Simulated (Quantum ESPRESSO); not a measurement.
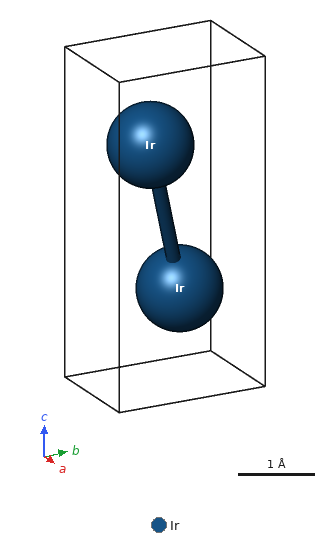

Fig. 1: The structure as given in the input (ball-and-stick view of the cell of the calculation, seen slightly off an axis). An atom can appear more than once, as a periodic image. Near neighbours in the periodic cell (some may lie outside the picture): Ir has 12 Ir at 2.72 to 2.76 Å.

**Single-point calculation of Ir**

The run: single-point calculation of Ir (P-1, 2 atoms in the cell). Method and program: Kohn-Sham DFT of a periodic cell, PBE, SSSP 1.3 efficiency PBE, no spin polarisation (Quantum ESPRESSO 7.5).

The structure derives from a Materials Project entry.

**Log**
```
This program is part of the open-source Quantum ESPRESSO suite
     for quantum simulation of materials; please cite
         "P. Giannozzi et al., J. Phys.:Condens. Matter 21 395502 (2009);
         "P. Giannozzi et al., J. Phys.:Condens. Matter 29 465901 (2017);
         "P. Giannozzi et al., J. Chem. Phys. 152 154105 (2020);
          URL
     in publications or presentations arising from this work. More details at

     Message from routine setup:
     using ibrav=0 with symmetry is DISCOURAGED, use correct ibrav instead

     G-vector sticks info
     --------------------
     sticks:   dense  smooth     PW     G-vecs:    dense   smooth      PW
     Sum         823     421    121                30723    10863    1871

     Using Slab Decomposition

     bravais-lattice index     =            0
     lattice parameter (alat)  =       5.1994  a.u.
     unit-cell volume          =     197.4174 (a.u.)^3
     number of atoms/cell      =            2
     number of atomic types    =            1
     number of electrons       =        30.00
     number of Kohn-Sham states=           22
     kinetic-energy cutoff     =      55.0000  Ry
     charge density cutoff     =     440.0000  Ry
     scf convergence threshold =      4.0E-10
     mixing beta               =       0.5000
     number of iterations used =            8  plain     mixing
     Exchange-correlation= SLA  PW   PBE  PBE
                           (   1   4   3   4   0   0   0)

     celldm(1)=   5.199351  celldm(2)=   0.000000  celldm(3)=   0.000000
     celldm(4)=   0.000000  celldm(5)=   0.000000  celldm(6)=   0.000000

     crystal axes: (cart. coord. in units of alat)
               a(1) = (   1.000000   0.000000   0.000000 )
               a(2) = (  -0.500000   0.866025   0.000000 )
               a(3) = (   0.000000   0.000000   1.621838 )

     reciprocal axes: (cart. coord. in units 2 pi/alat)
               b(1) = (  1.000000  0.577350 -0.000000 )
               b(2) = (  0.000000  1.154701  0.000000 )
               b(3) = (  0.000000 -0.000000  0.616584 )

     PseudoPot. # 1 for Ir read from file:
     Ir_pbe_v1.2.uspp.F.UPF
     Pseudo is Ultrasoft + core correction, Zval = 15.0
     Generated by new atomic code, or converted to UPF format
     Using radial grid of  983 points,  7 beta functions with:
                l(1) =   0
                l(2) =   0
                l(3) =   1
                l(4) =   1
                l(5) =   1
                l(6) =   2
                l(7) =   2
     Q(r) pseudized with  8 coefficients,  rinner =    1.400   1.400   1.400
                                                       1.400   1.400

     atomic species   valence    mass     pseudopotential
     Ir               15.00   192.21700     Ir( 1.00)

      2 Sym. Ops., with inversion, found

   Cartesian axes

     site n.     atom                  positions (alat units)
         1        Ir     tau(   1) = (   0.5009146   0.2917413   1.2136136  )
         2        Ir     tau(   2) = (  -0.0009146   0.5742841   0.4082247  )

     number of k points=   364  Fermi-Dirac smearing, width (Ry)=  0.0037

     Number of k-points >= 100: set verbosity='high' to print them.

     Dense  grid:    30723 G-vectors     FFT dimensions: (  36,  36,  60)

     Smooth grid:    10863 G-vectors     FFT dimensions: (  25,  25,  40)

     Initial potential from superposition of free atoms

     starting charge      28.9999, renormalised to      30.0000

     negative rho (up, down):  7.516E-01 0.000E+00
     Starting wfcs are   24 randomized atomic wfcs

     Self-consistent Calculation

     iteration #  1     ecut=    55.00 Ry     beta= 0.50
     Davidson diagonalization with overlap
     ethr =  1.00E-02,  avg # of iterations =  4.4

     negative rho (up, down):  6.574E-01 0.000E+00

     total energy              =    -363.32333400 Ry
     estimated scf accuracy    <       1.34226325 Ry

     iteration #  2     ecut=    55.00 Ry     beta= 0.50
     Davidson diagonalization with overlap
     ethr =  4.47E-03,  avg # of iterations =  2.0

     negative rho (up, down):  6.420E-01 0.000E+00

     total energy              =    -363.54819831 Ry
     estimated scf accuracy    <       0.01101824 Ry

     iteration #  3     ecut=    55.00 Ry     beta= 0.50
     Davidson diagonalization with overlap
     ethr =  3.67E-05,  avg # of iterations =  8.0

     negative rho (up, down):  6.367E-01 0.000E+00

     total energy              =    -363.55013655 Ry
     estimated scf accuracy    <       0.00146420 Ry

     iteration #  4     ecut=    55.00 Ry     beta= 0.50
     Davidson diagonalization with overlap
     ethr =  4.88E-06,  avg # of iterations =  3.8

     negative rho (up, down):  6.359E-01 0.000E+00

     total energy              =    -363.55030754 Ry
     estimated scf accuracy    <       0.00022336 Ry

     iteration #  5     ecut=    55.00 Ry     beta= 0.50
     Davidson diagonalization with overlap
     ethr =  7.45E-07,  avg # of iterations =  4.8

     negative rho (up, down):  6.359E-01 0.000E+00

     total energy              =    -363.55033312 Ry
     estimated scf accuracy    <       0.00001753 Ry

     iteration #  6     ecut=    55.00 Ry     beta= 0.50
     Davidson diagonalization with overlap
     ethr =  5.84E-08,  avg # of iterations =  2.6

     negative rho (up, down):  6.363E-01 0.000E+00

     total energy              =    -363.55033753 Ry
     estimated scf accuracy    <       0.00000616 Ry

     iteration #  7     ecut=    55.00 Ry     beta= 0.50
     Davidson diagonalization with overlap
     ethr =  2.05E-08,  avg # of iterations =  2.0

     negative rho (up, down):  6.363E-01 0.000E+00

     total energy              =    -363.55033870 Ry
     estimated scf accuracy    <          7.2E-09 Ry

     iteration #  8     ecut=    55.00 Ry     beta= 0.50
     Davidson diagonalization with overlap
     ethr =  2.39E-11,  avg # of iterations =  3.2

     negative rho (up, down):  6.363E-01 0.000E+00

     total energy              =    -363.55033872 Ry
     estimated scf accuracy    <          5.1E-10 Ry

     iteration #  9     ecut=    55.00 Ry     beta= 0.50
     Davidson diagonalization with overlap
     ethr =  1.68E-12,  avg # of iterations =  1.8

     negative rho (up, down):  6.363E-01 0.000E+00

     End of self-consistent calculation

     Number of k-points >= 100: set verbosity='high' to print the bands.

     the Fermi energy is    23.9832 ev

!    total energy              =    -363.55033872 Ry
     estimated scf accuracy    <          1.8E-10 Ry
     smearing contrib. (-TS)   =      -0.00188192 Ry
     internal energy E=F+TS    =    -363.54845680 Ry

     The total energy is F=E-TS. E is the sum of the following terms:
     one-electron contribution =     -17.95177321 Ry
     hartree contribution      =      36.39644150 Ry
     xc contribution           =    -100.78501304 Ry
     ewald contribution        =    -281.20811204 Ry

     convergence has been achieved in   9 iterations

     negative rho (up, down):  6.363E-01 0.000E+00

     Forces acting on atoms (cartesian axes, Ry/au):

     atom    1 type  1   force =    -0.00089286   -0.00291045    0.00647253
     atom    2 type  1   force =     0.00089286    0.00291045   -0.00647253

     Total force =     0.010115     Total SCF correction =     0.000013

     Computing stress (Cartesian axis) and pressure

     negative rho (up, down):  6.363E-01 0.000E+00
          total   stress  (Ry/bohr**3)                   (kbar)     P=      -20.69
  -0.00012359   0.00000292  -0.00000134          -18.18        0.43       -0.20
   0.00000292  -0.00014179  -0.00000414            0.43      -20.86       -0.61
  -0.00000134  -0.00000414  -0.00015650           -0.20       -0.61      -23.02

=------------------------------------------------------------------------------=
   JOB DONE.
=------------------------------------------------------------------------------=
```

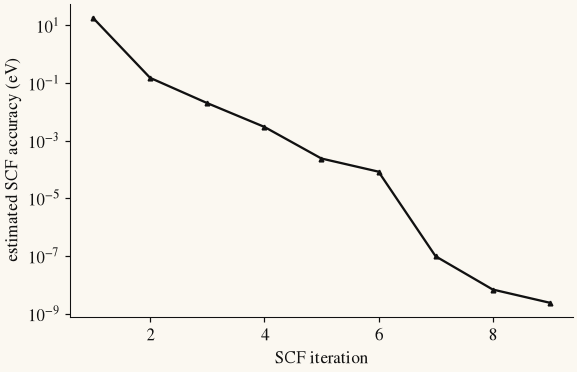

Fig. 2: Convergence of the self-consistent field: estimated SCF accuracy against the iteration. The field takes 9 iterations in all.

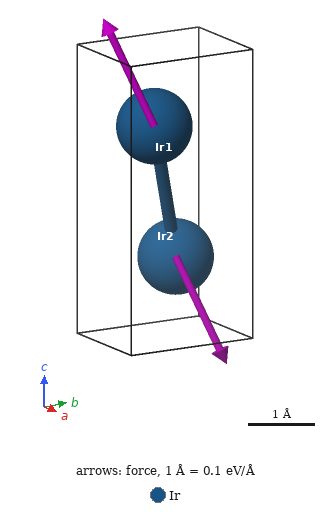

Fig. 3: Forces on the atoms as pink arrows (ball-and-stick view of the cell of the calculation, seen slightly off an axis; atoms are numbered from 1 in the order of the input). The largest act on Ir1, Ir2 (0.18 eV/Å). The geometry is not a stationary point of this energy.

The run was set up as follows.

**Input**
```
&CONTROL
  calculation = 'scf'
  prefix = 'pwscf'
  outdir = './tmp'
  pseudo_dir = './pseudo'
  tprnfor = .true.
  tstress = .true.
  disk_io = 'nowf'
/
&SYSTEM
  ibrav = 0
  nat = 2
  ntyp = 1
  ecutwfc = 55
  ecutrho = 440
  nbnd = 22
  occupations = 'smearing'
  smearing = 'fd'
  degauss = 0.00367493
/
&ELECTRONS
  conv_thr = 4d-10
  electron_maxstep = 120
  mixing_beta = 0.5
/
ATOMIC_SPECIES
Ir   192.2170 Ir_pbe_v1.2.uspp.F.UPF
CELL_PARAMETERS angstrom
   2.7513778900    0.0000000000    0.0000000000
  -1.3756889500    2.3827631500    0.0000000000
   0.0000000000    0.0000000000    4.4622900000
ATOMIC_POSITIONS crystal
Ir     0.6693514700    0.3368738000    0.7482950900
Ir     0.3306485300    0.6631262000    0.2517049100
K_POINTS automatic
11 11 6 0 0 0
```

Run as:
```bash
OMP_NUM_THREADS=1 pw.x -in pw.in > pw.out
```

**Summary**

```csv
quantity,value
outcome,converged
space group (tolerance 0.01 Å),P-1 (2)
electrons treated,30
free energy,−4946.3543 eV
Fermi energy,23.983 eV
gap on the k-point mesh,none (metallic)
pressure,−2.07 GPa
largest force (length of the vector),0.184 eV/Å
hardware,"1 thread of Intel Xeon (Sapphire Rapids), 16 GiB of memory available, shared host"
wall time,2.3 min
peak memory,0.33 GiB
```

Notes on the run: negative rho. Spin–orbit coupling is left out, which matters for Ir.
